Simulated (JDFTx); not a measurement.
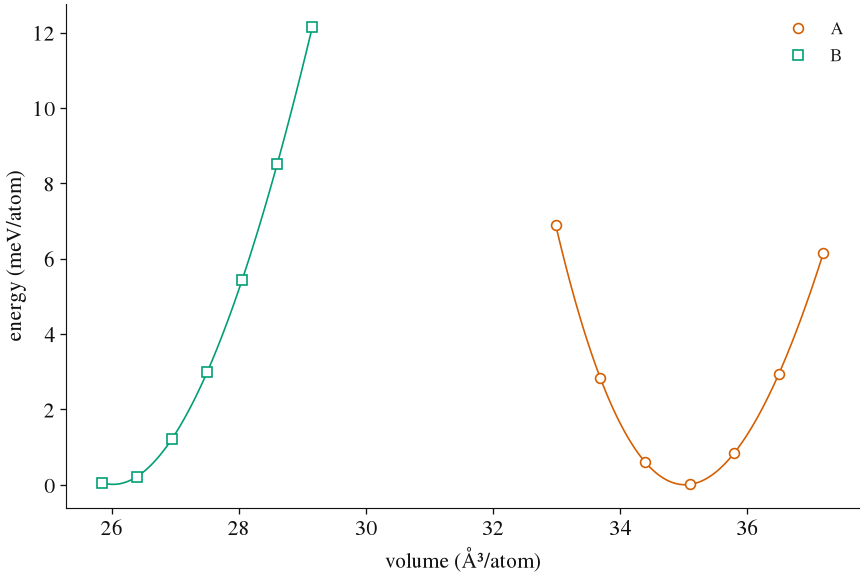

The figure compares two calculations of the energy against volume, each curve from its own zero. The first is for RbCl, space group Fm-3m (No. 225).

The cell holds 2 atoms.

Computed with JDFTx 1.7.0 (patched build): plane-wave DFT, no spin polarisation; energies at scaled volumes of the given cell, shape and fractions fixed, counted from the fit's minimum, third-order Birch-Murnaghan fit. Level: PBEsol.

| setting | value |
| --- | --- |
| k mesh | 7×7×7 |
| occupations | Fermi–Dirac |
| smearing width | 0.05 eV |
| potentials | PseudoDojo SR PBEsol 0.4.1 standard |
| wave cutoff | 789.1 eV |
| density cutoff | 6313 eV |

In the second, Cl is replaced by H on all its sites, which gives RbH in the same structure. The second calculation uses wave cutoff 979.61 eV and k mesh 8×8×8.

Which of A and B is the second calculation, and what did the change do?

B. The equilibrium volume falls from 35.02 to 26.02 Å³/atom (−26 %) and the bulk modulus falls from 16.5 to 12.4 GPa (−25 %).

V0 and the bulk modulus come from third-order Birch–Murnaghan fits.
